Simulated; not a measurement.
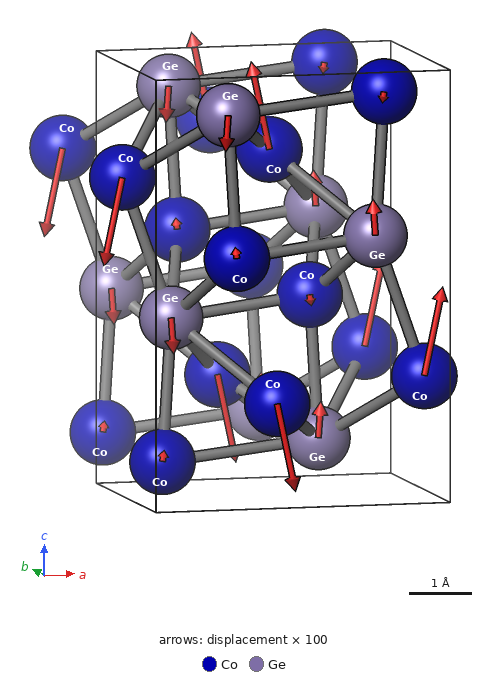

This is a relaxation of a crystal of Co₂Ge (set up in Pnma) (coarse preliminary run). The starting structure is drawn; red arrows show the displacements (the part carried along by the change of the cell is left out), 100 times their true length.

The picture is a ball-and-stick view of the cell of the calculation, repeated 1 × 2 × 1 with one cell outlined, seen slightly off an axis.

All numbers below come from DFT PBE, scalar-relativistic, plane waves, PAW. (plane-wave cutoff 420 eV; k-point mesh 4 × 4 × 4; occupations gaussian; smearing width 0.1 eV; collinear spin; cell and atoms relaxed; force threshold 0.04 eV/Å; at most 70 steps)

What did the optimiser do to the structure, and how much energy did it gain?

Answer. After 2 accepted moves (3 points after the start) the energy has fallen by 5.0 meV per atom. The largest force component goes from 0.15 to 0.021 eV/Å. Pressure: 5.01 GPa at the start and 0.05 GPa at the end. The SCF was repeated once at an unchanged geometry on a basis and grid sized afresh for the cell, which shifted the energy by 0.2 meV per atom at most. The largest moves relative to the cell, 0.015 Å, are those of Co atoms. Largest moves by element: Co 0.015 Å, Ge 0.006 Å. The volume changes by +2.4 %, with a 4.988 → 5.041 Å (+1.0 %), b 3.816 → 3.831 Å (+0.4 %), c 7.144 → 7.215 Å (+1.0 %). Near-neighbour distances that change, for instance: Co–Co 2.516 → 2.558 Å, Co–Ge 2.658 → 2.687 Å, Co–Ge 2.367 → 2.392 Å, Co–Ge 2.609 → 2.632 Å. The space group stays Pnma (No. 62).

Limits of the set-up: the k-point mesh may be coarse for a cell with partly filled bands.

The PBE cell relaxation behind this (12 atoms in its input) took 50 s of wall time on 4 threads of Intel Xeon 6975P-C (Granite Rapids), with a peak memory of 1.2 GiB. The command was `dft run input.yaml --threads 4 --pin off --max-ram 8192MiB --backend cpu --events-out ev --progress --plain --runs-dir out`. The host was shared, and the program was a development build.
